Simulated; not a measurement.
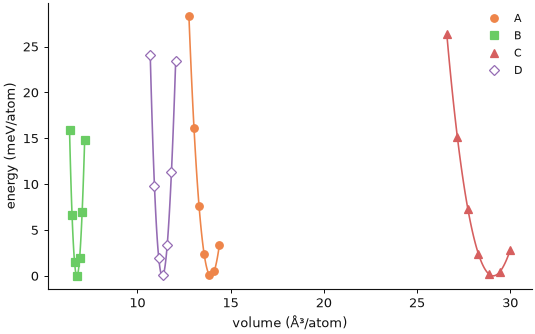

Plotted: energy against volume, with one curve for each compound, for Be₂C, CaF₂, SnO₂ and SrCl₂ (all in space group Fm-3m (No. 225)). The labels are replaced by letters.

Calculation: all-electron LAPW DFT, no spin polarisation; energies at scaled volumes of the given cell, shape and fractions fixed, counted from the fit's minimum, third-order Birch-Murnaghan fit. Level: PBE.

occupations Fermi–Dirac; smearing width 0.05 eV; potentials all electron LAPW, scalar relativistic.

### Which letter stands for which compound?

A: CaF2; B: Be2C; C: SrCl2; D: SnO2.

Run times: 4 timed runs behind this (PBE equation of state) took 18 to 51 s of wall time each, on 2 threads of various AMD EPYC, Arm Neoverse and Intel Xeon processors. Shared hosts; development build.
